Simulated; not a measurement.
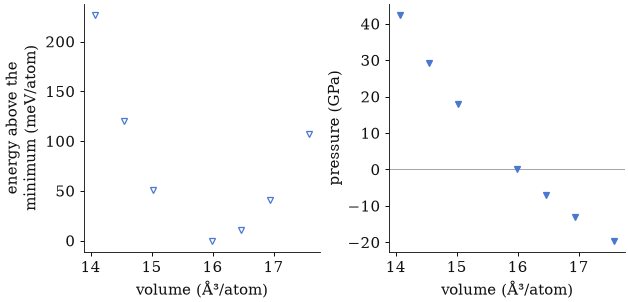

Plotted: energy above the minimum and pressure against volume for TaRu, space group P4/mmm (No. 123).

The given structure:
```cif
data_structure
_symmetry_space_group_name_H-M 'P 1'
_symmetry_Int_Tables_number 1
_cell_length_a 3.0593
_cell_length_b 3.0593
_cell_length_c 3.4162
_cell_angle_alpha 90.000
_cell_angle_beta 90.000
_cell_angle_gamma 90.000
_cell_volume 31.97
loop_
_atom_site_label
_atom_site_type_symbol
_atom_site_fract_x
_atom_site_fract_y
_atom_site_fract_z
_atom_site_occupancy
Ta1 Ta 0.50000 0.50000 0.50000 1
Ru1 Ru 0.00000 0.00000 0.00000 1
```

How it was computed, with an electronic-structure code: third-order Birch-Murnaghan fit to density functional energies at scaled volumes of the given relaxed cell, shape and atoms relaxed at each volume (as far as symmetry leaves them free); energies count from the fitted minimum; plane waves with PAW datasets, Γ-centred k mesh. Level: PBE, no spin polarisation.

wave cutoff 420 eV; k mesh 18×18×16; occupations Gaussian; smearing width 0.1 eV.

The point at volume 15.508 Å³/atom is left out of the plot. What does the calculation give there?

| volume (Å³/atom) | energy above the minimum (meV/atom) | pressure (GPa) |
| --- | --- | --- |
| 15.508 | 11.8 | 8.22 |

Wall times with 2 atoms in the input, where recorded: PBE fixed-volume relaxation (7 runs), 46 to 73 s each; PBE cell relaxation, 1.9 min. They ran on one thread of Intel Xeon at 2.7 GHz. Each time covers all that its run computed. The hosts were shared with other jobs. The program was a development build.
